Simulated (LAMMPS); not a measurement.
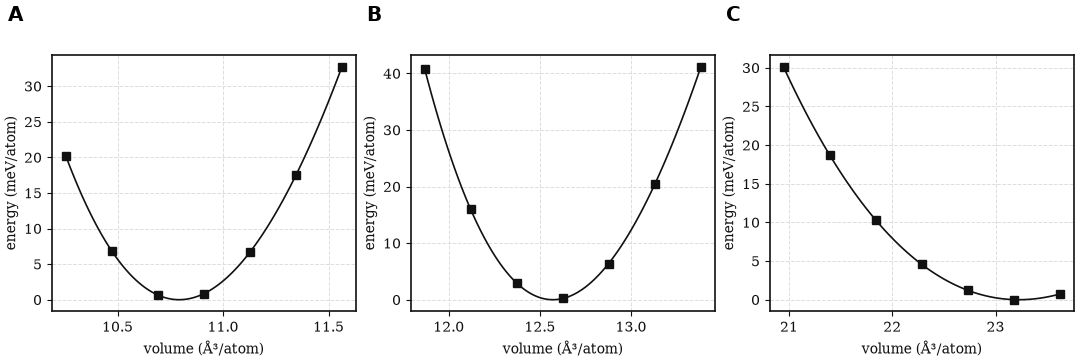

Each panel shows the energy against volume for one of these solids: C, R-3m (No. 166); Mg, Im-3m (No. 229); SiO₂, P3_121 (No. 152).

Method: interatomic potential or force field; energies at scaled volumes of the given cell, shape and fractions fixed unless a setting frees them, counted from the fit's minimum, third-order Birch-Murnaghan fit (LAMMPS 22 Jul 2025 update 4).

### Which panel belongs to which solid?

A is C (energy from 0.66 meV/atom to 32.69 meV/atom, V0 10.79 Å³/atom, B0 218 GPa); B is SiO₂ (energy from 0.22 meV/atom to 41.13 meV/atom, V0 12.57 Å³/atom, B0 291 GPa); C is Mg (energy from 0.01 meV/atom to 30.09 meV/atom, V0 23.23 Å³/atom, B0 35.7 GPa).

For C, limits of the calculation: the atomic fractions, and in a volume scan the shape, are frozen while scaling, which makes layered, chain and framework solids too stiff.

For SiO₂, limits of the calculation: the atomic fractions, and in a volume scan the shape, are frozen while scaling, which makes layered, chain and framework solids too stiff.

Cost: 3 timed runs behind this took 0.08 to 0.17 s of wall time each, on one thread of various Arm Neoverse and Intel Xeon processors. Launch command of the longest: `lmp -in in.lammps -log none -nocite`. The hosts were shared, so the times are rough.
